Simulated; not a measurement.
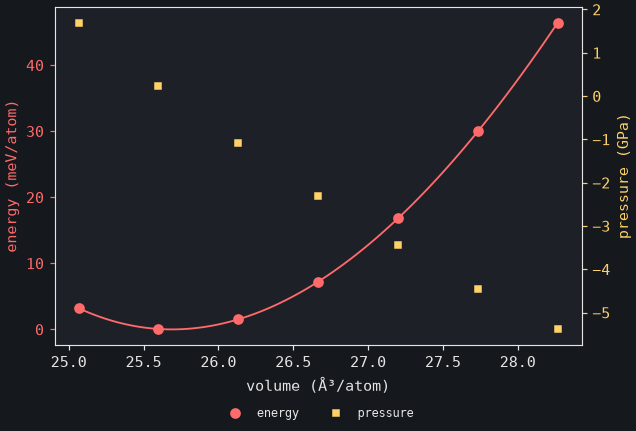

Caption: Energy and pressure against volume for Sb, space group Fm-3m (No. 225).

A third-order Birch–Murnaghan fit gives V0 = 25.69 Å³/atom, B0 = 65.6 GPa and B′ = 3.0. The energy is 3.21 meV/atom at volume 25.07 Å³/atom and 46.38 meV/atom at 28.27 Å³/atom; the lowest computed point is at volume 25.60 Å³/atom (0.06 meV/atom), and no other minimum shows. The pressure falls from 1.69 GPa at volume 25.07 Å³/atom to −5.39 GPa at 28.27 Å³/atom, and changes sign near 25.69 Å³/atom.

Calculation: plane-wave DFT, no spin polarisation; energies at scaled volumes of the given cell, shape and fractions fixed, counted from the fit's minimum, third-order Birch-Murnaghan fit. Level: LDA.

- k mesh: 10×10×10
- occupations: Fermi–Dirac
- smearing width: 0.05 eV
- potentials: built-in PAW
- wave cutoff: 420 eV
- density cutoff: 1680 eV

Cell as given: a = 3.353 Å, b = 3.353 Å, c = 3.353 Å, α = 60.00°, β = 60.00°, γ = 60.00°; 1 atom.

Time and hardware: the LDA equation of state behind this took 5 s of wall time on 2 threads of Arm Neoverse V1. The host was shared with other jobs. The program was a development build.
